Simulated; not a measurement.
Run report: W, single-point calculation

The run: single-point calculation of W (Fmmm, 4 atoms in the cell). Method and program: DFT, PBE, plane waves, PAW, spin-polarised.

The structure derives from an entry of the Crystallography Open Database. Some settings of this run were made unusual or wrong on purpose. Figures and captions count atoms from 1; the log counts them from 0 in places.

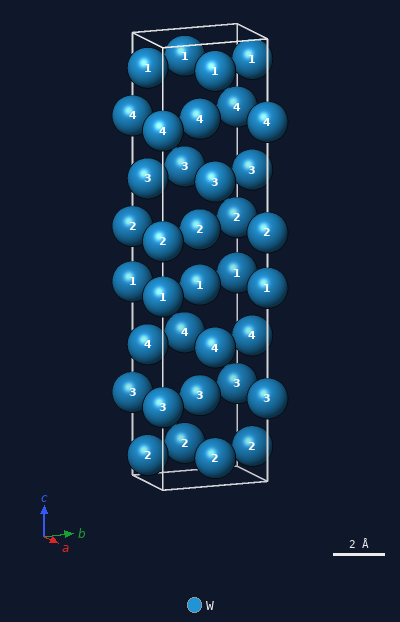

**Figure 1.** The structure as given in the input (spheres-only view of the cell 4 times as large as that of the calculation, set on its symmetry axes, seen slightly off an axis; atoms are numbered from 1 in the order of the input).

**Input**
```yaml
crystal:
  lattice:
    - [-1.5917793224, 1.5917793224, -1.5917793224]
    - [-1.5917793224, -1.5917793224, 1.5917793224]
    - [0.0, 7.9588966121, 4.7753379673]
  atoms:
    - { symbol: W, position: [-0.4375, 0.4375, 0.875] }
    - { symbol: W, position: [0.4375, 0.5625, 0.125] }
    - { symbol: W, position: [-0.1875, 0.1875, 0.375] }
    - { symbol: W, position: [0.1875, 0.8125, 0.625] }
basis:
  ecutwfc: 420
kpoints:
  mp_grid: { grid: [22, 22, 7] }
hamiltonian:
  xc: pbe
scf:
  occupations: { method: gaussian, width: 0.15 }
  max_iter: 80
output:
  forces: true
  eigenvalues: true
  stress: true
magnetization:
  spin_polarized: true
  initial_magnetization: 1
```

Hardware: 2 threads of AMD EPYC (Zen 2), 12 GiB of memory available, shared host.

Launch command:
```bash
dft run input.yaml --threads 2 --pin off --max-ram 5120MiB --backend cpu --events-out ev --progress --plain --runs-dir out
```

**The program's output**
```
Warning: crystal.symmetry: narrowed to the stabiliser of the k-point mesh — unitary ops 8 → 4; excluded 4 operations that carry a point of the 22×22×7 mesh (shift [0, 0, 0]) off the mesh (the run samples exactly the mesh kpoints.mp_grid names, as under crystal.symmetry.detect: false, and its converged state has the mesh's symmetry, not the crystal's; ε∞, the Born charges and the force constants of a linear response (`dielectric:` by the response, `phonons.method: dfpt`) are averaged over those of the crystal's operations that the state keeps within a tolerance, where `mesh_tensors`, `unaveraged_element` or `gamma_mean_max_change_ev_ang2` stands beside them; a row that `dielectric.field_direction` solves alone is averaged likewise, with nothing beside; a Γ-centred mesh of equal divisions is mapped onto itself by every operation and keeps the whole group, as does a half-shifted one under kpoints.further_shifts: images)
Engine: dft, x86_64-unknown-linux-gnu
Pseudopotentials: kind: paw
Pseudopotential: W, paw, valence charge 14, recommended cutoff 420 eV (normal), W.paw
Functional definition: PBE
  parameter kappa = 0.804
  parameter beta = 0.06672455060314922
  exchange = pbe_x(kappa = kappa, mu = beta*pi^2/3)
  correlation = pbe_c(beta = beta)
Crystal: 4 atoms, lattice volume = 64.531 Å³
Basis set: ecut = 420 eV, 1289 PW (Γ), exchange–correlation on 40×40×128 points (8 copies of the dense FFT grid, shifted against one another)
Bands: 35, of which v1, the nominal top of the filled ones, is band 28 counted from 1 (27 counted from 0)
Symmetry: 4 space group operations
k-points: 892 of 3388
Non-local potential: W, projectors of the file, l = 0: 3, l = 1: 2, l = 2: 2, l = 3: 1
PAW form: soft (Blöchl's): semilocal exchange-correlation on the pseudo side does not see the compensation charge
PAW one-centre angular grid: W, 590 points (default); XC on 64 Gauss nodes
Initial density: superposition of atomic densities (chi_scale 0.1, normalization cell)
Starting moments: Σ|m| = 1 μB on 4 of 4 sites
Initial wavefunctions: pseudopotential atomic-orbital guess
Functional: x = pbe(κ = 0.804, μ = 0.2195149727645171), c = pbe(β = 0.06672455060314922)
iter 1 solved again at ethr=3.07e-3 eV; its pass at ethr=3.10e-3 eV (dr2=1.72e0 eV) is discarded
SCF iter   1: F=—  HF=-41537.010113 eV  |F-HF|=—  |Δ(HF+E_count)|=         —  Δρ=3.07e-2 (↑3.07e-2 ↓2.80e-2)  dr2=1.72e0  dr2_m=5.79e-3  M=1.000 μB ∫|m|=1.000 μB  β_m=0.30  ethr=3.07e-3  ⟨swp⟩=1.0  Hψ=318474  notcnv=0
Mixer restart at iter 1: flushing history
preconditioner: auto → Kerker (q_TF=auto, 2.665 Å⁻¹)  [metal: Δε(μ)=0.003 eV  Ē_g=5.677 eV  σ=0.150 eV  W_gap=0.01  n_scr=22 (ndim 8)  ℏωp=22.6 eV  f_vac=0.000  D(μ)=2.18/eV (n_scr^D=14)]
spin=Collinear: Kerker preconditioning applied to the charge; magnetization (m = ρ↑ − ρ↓) channel mixes plain (no charge-response kernel on spin).
SCF iter   2: F=—  HF=-41537.003849 eV  |F-HF|=—  |Δ(HF+E_count)|=         —  Δρ=2.68e-2 (↑2.68e-2 ↓2.09e-2)  dr2=9.85e-1  dr2_m=4.35e-2  M=0.093 μB ∫|m|=0.095 μB  β_m=0.30  ethr=3.07e-3  ⟨swp⟩=2.0  Hψ=74063  notcnv=0  defer=1
Mixer restart at iter 2: flushing history
SCF iter   3: F=—  HF=-41536.938570 eV  |F-HF|=—  |Δ(HF+E_count)|=   6.53e-2  Δρ=2.00e-2 (↑2.00e-2 ↓1.60e-2)  dr2=5.60e-1  dr2_m=2.27e-2  M=0.071 μB ∫|m|=0.073 μB  β_m=0.65  ethr=1.76e-3  ⟨swp⟩=2.0  Hψ=71158  notcnv=0  defer=3
SCF iter   4: F=—  HF=-41536.965608 eV  |F-HF|=—  |Δ(HF+E_count)|=   2.70e-2  Δρ=1.69e-3 (↑1.69e-3 ↓1.66e-3)  dr2=9.61e-3  dr2_m=2.60e-5  M=0.002 μB ∫|m|=0.005 μB  β_m=0.82  ethr=1.00e-3  ⟨swp⟩=2.6  Hψ=119304  notcnv=0  defer=85
SCF iter   5: F=—  HF=-41536.968561 eV  |F-HF|=—  |Δ(HF+E_count)|=   2.95e-3  Δρ=5.66e-4 (↑5.66e-4 ↓5.42e-4)  dr2=4.30e-3  dr2_m=9.93e-7  M=0.001 μB ∫|m|=0.001 μB  β_m=0.91  ethr=1.72e-5  ⟨swp⟩=2.2  Hψ=124637  notcnv=0  defer=130
SCF iter   6: F=—  HF=-41536.969190 eV  |F-HF|=—  |Δ(HF+E_count)|=   6.29e-4  Δρ=3.65e-4 (↑3.65e-4 ↓3.43e-4)  dr2=3.13e-3  dr2_m=4.55e-7  M=0.000 μB ∫|m|=0.001 μB  β_m=0.96  ethr=7.68e-6  ⟨swp⟩=1.1  Hψ=62808  notcnv=0  defer=127
SCF iter   7: F=—  HF=-41536.968988 eV  |F-HF|=—  |Δ(HF+E_count)|=   2.02e-4  Δρ=6.46e-5 (↑6.41e-5 ↓6.46e-5)  dr2=1.13e-5  dr2_m=2.28e-8  M=0.000 μB ∫|m|=0.000 μB  β_m=0.95  ethr=5.58e-6  ⟨swp⟩=1.7  Hψ=65086  notcnv=0  defer=127
SCF iter   8: F=—  HF=-41536.968932 eV  |F-HF|=—  |Δ(HF+E_count)|=   5.63e-5  Δρ=2.35e-5 (↑2.35e-5 ↓2.22e-5)  dr2=9.34e-6  dr2_m=4.22e-9  M=0.000 μB ∫|m|=0.000 μB  β_m=0.97  ethr=2.03e-8  ⟨swp⟩=2.7  Hψ=110768  notcnv=0  defer=127
SCF iter   9: F=—  HF=-41536.968932 eV  |F-HF|=—  |Δ(HF+E_count)|=   2.54e-7  Δρ=8.65e-6 (↑8.65e-6 ↓8.34e-6)  dr2=1.77e-6  dr2_m=2.35e-10  M=0.000 μB ∫|m|=0.000 μB  β_m=0.99  ethr=1.67e-8  ⟨swp⟩=1.2  Hψ=63123  notcnv=0  defer=127
SCF iter  10: F=—  HF=-41536.968931 eV  |F-HF|=—  |Δ(HF+E_count)|=   1.02e-7  Δρ=1.66e-6 (↑1.66e-6 ↓1.66e-6)  dr2=6.75e-8  dr2_m=1.65e-12  M=0.000 μB ∫|m|=0.000 μB  β_m=0.99  ethr=3.16e-9  ⟨swp⟩=1.4  Hψ=63842  notcnv=0  defer=127
SCF iter  11: F=-41536.968931 eV  HF=-41536.968931 eV  |F-HF|=2.91e-11  |Δ(HF+E_count)|=   1.78e-9  Δρ=1.93e-7 (↑1.90e-7 ↓1.93e-7)  dr2=7.00e-11  dr2_m=1.08e-13  M=-0.000 μB ∫|m|=0.000 μB  ethr=1.21e-10  ⟨swp⟩=5.6  Hψ=205263  notcnv=0
SCF 1 converged in 11 iterations: F = -41536.968931 eV  dr2 = 7.00e-11
  greatest PAW one-centre occupation: 1.000 electrons in one spin orbital (limit 2), on the W atom at site 3 (counted from 0), in its partial waves of l = 0
```

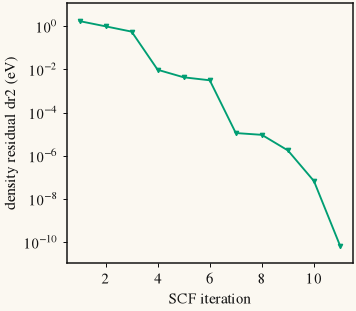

**Figure 2.** Convergence of the self-consistent field: density residual dr2 against the SCF iteration. The residual falls at every step.

```
WARN: the starting moments were not kept: the SCF closed with an absolute magnetisation of 5.0e-7 μB, where they sum to 1 μB in size (4 sites). That is at most 0.1 of that sum. Measured as dr2_m measures the in/out step, that magnetisation stands 2.2e-14 eV from none, at or under the dr2_threshold of 1.0e-7 eV: it is no larger than a step whose dr2_m would equal this threshold. The system may hold no moment; this SCF shows only that its start led to no more than that. To try another start: raise the starting moments (crystal.atoms[].spin, magnetization.per_species, magnetization.initial_magnetization, or on a non-collinear deck that types none of these the spinor_matrix: blocks that start its atoms; where the total moment is fixed, keep their sum and leave initial_magnetization as it is; typed ones take the place of any that the run laid by itself, positive ones on a crystal's lanthanoids without a Hubbard term where scf.initial_density.shell_occupations: [] is typed) or, if the notice of its spin-set hold's release reads "site moments contracting" or "site moments show no strong build", lengthen the hold (scf.mixing.spin_hold: { on: { confirm: 4 } }). Each may lead to a state that holds a moment. A second SCF, from the converged charge density, with the starting moments and any scf.initial_density.shell_occupations laid on it anew, would have followed, and was not run: the deck does not ask for one (magnetization.retry_lost_moments is false, the default). To let it run, set magnetization.retry_lost_moments: true and run the deck again, where that key's refused combinations let it; where memory then withholds it, that run's warning says so.
SCF converged after 11 iterations
Magnetization: -0.0000 μB (28.0000 up, 28.0000 down)
Absolute magnetization: 0.0000 μB (∫|ρ↑−ρ↓|, with the PAW one-centre terms)
Spin contamination: 0.0000 ħ² per cell (⟨S²⟩ above its minimum at these occupations)
Per-site moments (μB) at R_I (Å): [(-1.1304120276585582e-7, 0.9285853112573772), (-1.1304120275806027e-7, 0.9285853112573772), (2.651711833667775e-8, 1.1372800975941737), (2.6517118311124866e-8, 1.1372800975941737)]
Free energy (F): -41536.968931 eV
Harris-Foulkes:  -41536.968931 eV  (|F-HF|=2.91e-11)
Internal energy: -41536.939954 eV  (E = F + TS)
E sigma→0 (E₀):  -41536.954443 eV
Entropy (-TS):   -0.028978 eV (-7.244 meV/atom)
Fermi energy:    22.101500 eV
--- Per-component energies (eV) ---
  E_band       = -348.231165
  E_kinetic    = 1805.316363
  E_local      = -2520.382666  (includes V_loc(G=0)·N_el)
  E_nonlocal   = 5.906197
  E_hartree    = 909.151264
  E_xc         = -1068.257794
  E_vxc        = -955.909519  (∫ρ·V_xc dr)
  E_paw        = -34251.384805  (= ΣΔE_a)
  E_vpaw       = -501.463863  (= ΣTr[D̂ρ^β])
  E_aug_tail   = -0.000251  (compensation charges beyond the density's cutoff)
  E_ewald      = -6417.288262
  E_smearing   = -0.028978  (= −TS)
  E_closure    = 0.000000  (closes the sum)
  Σ components = -41536.968931   (vs F -41536.968931, Δ=0.00e0)
--- Forces (eV/Å), atoms counted from 1 ---
  atom   1  W      0.00000000    -3.75671051    -3.75636571
  atom   2  W      0.00000000     3.75671051     3.75636571
  atom   3  W      0.00000000     0.16689257     0.16712562
  atom   4  W      0.00000000    -0.16689257    -0.16712562
  max |Σ_I F_I| component: 0.00e0 eV/Å
--- Stress (GPa, compression-positive) ---
        0.241045       0.000000       0.000000
        0.000000      16.553640      12.380873
        0.000000      12.380873      16.579490
  P = ⅓ Tr σ = 11.1247 GPa (111.247 kbar)
--- Band table (eV; the first three rows and the last of 1784) ---
  k-point 0 ↑: bands = ["-51.9860", "-51.9214", "-51.7800", "-51.5024", "-17.3461", "-16.4691", "-16.0669", "-15.9542", "-15.8387", "-15.6409", "-15.6375", "-15.6344", "-15.4927", "-15.4493", "-15.2261", "-14.9152", "12.7051", "14.8891", "15.0580", "16.4764", "18.9258", "18.9819", "19.0716", "20.5063", "20.6235", "20.6409", "21.4549", "21.6136", "21.6737", "22.7987", "22.8720", "23.6617", "23.8697", "23.8840", "24.4150"]
  k-point 1 ↑: bands = ["-51.9855", "-51.9222", "-51.7796", "-51.5024", "-17.3392", "-16.5066", "-16.0290", "-15.9589", "-15.8279", "-15.6499", "-15.6375", "-15.6344", "-15.4927", "-15.4464", "-15.2261", "-14.9225", "12.7660", "14.5201", "15.3500", "16.4924", "18.8181", "19.1117", "19.1285", "20.3246", "20.6455", "20.7676", "21.1927", "21.5871", "22.0464", "22.7952", "22.8000", "23.5990", "23.8869", "23.9745", "24.4182"]
  k-point 2 ↑: bands = ["-51.9845", "-51.9241", "-51.7787", "-51.5026", "-17.3227", "-16.5773", "-15.9678", "-15.9580", "-15.8021", "-15.6727", "-15.6375", "-15.6344", "-15.4927", "-15.4404", "-15.2261", "-14.9395", "12.9446", "14.0597", "15.5834", "16.5457", "18.7286", "19.1770", "19.3332", "20.0749", "20.7119", "20.9051", "20.9582", "21.5225", "22.5770", "22.6087", "22.8030", "23.4921", "23.9756", "24.1364", "24.4260"]
  k-point 891 ↓: bands = ["-51.8669", "-51.8193", "-51.6694", "-51.3952", "-17.0776", "-16.7979", "-16.6102", "-16.5376", "-16.4047", "-16.2816", "-16.2519", "-16.2172", "-16.0568", "-15.9172", "-15.8624", "-14.8155", "16.0471", "16.2527", "16.7571", "16.9269", "18.0407", "18.2192", "18.8982", "19.1222", "19.5744", "20.8381", "22.7859", "23.0582", "23.9370", "24.1531", "25.1839", "25.6372", "27.2957", "27.3902", "27.9677"]
```

**Outcome**

```csv
quantity,value
outcome,converged
space group (tolerance 0.01 Å),Fmmm (69)
electrons treated,56
free energy,−41536.9689 eV
Fermi energy,22.102 eV
gap on the k-point mesh,none (metallic)
net moment of the cell,0.00 μB
integrated absolute moment,0.00 μB
pressure,11.12 GPa
largest force (length of the vector),5.313 eV/Å
wall time,1.7 min (CPU time 3.3 min)
peak memory,2.5 GiB
```

**Remarks**

The input was spoiled on purpose: a spin that needn't suit the system (`magnetization`). It hardly changed the energy here: the run converged to that of the sound run within 1 meV per atom. The program warns: starting moments were lost or changed; the k-point mesh lowers the symmetry that the run can use.
